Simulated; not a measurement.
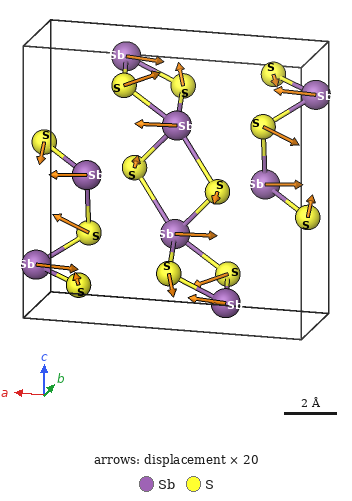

A relaxation of a crystal of Sb2S3 (built on the database structure type). The starting structure is drawn; orange arrows show the displacements (the part carried along by the change of the cell is left out), 20 times their true length.

Style: ball-and-stick. Shown: the cell of the calculation, from a free direction.

Computed with an electronic-structure code, DFT, r2SCAN+rVV10, plane waves, PAW. Set-up: plane-wave cutoff 500 eV; k-point mesh 2 × 6 × 2; occupations fermi dirac; smearing width 0.02 eV; no spin polarisation; cell and atoms relaxed; force threshold 0.005 eV/Å.

### What did the optimiser do to the structure, and how much energy did it gain?

Over 6 accepted moves (9 points after the start) the energy falls by 8.0 meV per atom. Largest force component: 0.26 eV/Å at the start, 0.0032 eV/Å at the end. The pressure goes from 0.52 to −0.01 GPa. The line search rejected the trial steps at points 1, 3 of the run, counted from 0. At 1 point the geometry stayed and the basis and grid were re-selected for the new cell (energy shift of 0.1 meV per atom at most each time). The largest moves relative to the cell, 0.086 Å, are those of Sb atoms. By element the largest moves are Sb 0.086 Å, S 0.080 Å. Cell: a 11.177 → 11.474 Å (+2.7 %), b 3.845 → 3.842 Å (−0.1 %), c 10.934 → 11.206 Å (+2.5 %). Volume +5.1 %. Some distances before and after: S–Sb 3.018 → 3.158 Å, S–Sb 3.016 → 3.119 Å, S–Sb 2.570 → 2.527 Å, S–Sb 2.502 → 2.466 Å. Among the angles between lasting bonds that change: S–Sb–S 84.6° → 87.4°. The space group stays Pnma (No. 62). Cost: 73 s on 1 × NVIDIA H100 80GB HBM3 with 4 threads of AMD EPYC 7R13 Processor (Zen 3), on a shared host, peak memory 1.6 GiB.
